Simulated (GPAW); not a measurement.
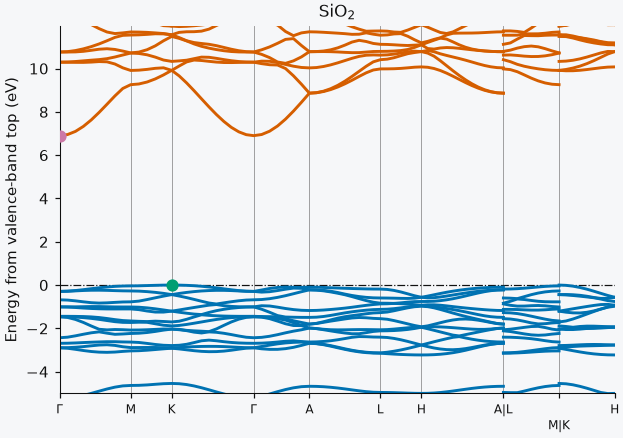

Band structure of SiO$_{2}$, space group P3_221, 9 atoms in the cell (a = 4.917 Å, c = 5.432 Å (hexagonal axes)). Computed with GPAW: mBEEF, GPAW PAW data sets (gpaw-data 1.2.1), no spin polarisation, no spin-orbit coupling, 4×4×3 k mesh, 800 eV cutoff, Fermi-Dirac smearing of 0.05 eV. Energies are counted from the top of the valence band.

An insulator. The gap along this path is 6.90 eV and indirect, from the valence-band top at K to the conduction-band bottom at Γ; the smallest direct gap is 7.18 eV, between Γ and A. At M the top valence band lies only 0.04 eV lower. The top valence level at K is a single band, not degenerate (spin aside). The top valence band spans 0.6 eV and the lowest conduction band 3.2 eV. The direct gaps are 8.96 eV at A, 9.29 eV at M and 9.92 eV at K.

The k mesh is coarse. The PAW data sets were made with another functional. The cell is at 4 GPa in this functional.

Run time: the mBEEF band structure behind this (9 atoms in its input) took 21 min on one thread of Arm Neoverse V1. The host was shared, so the time is rough.
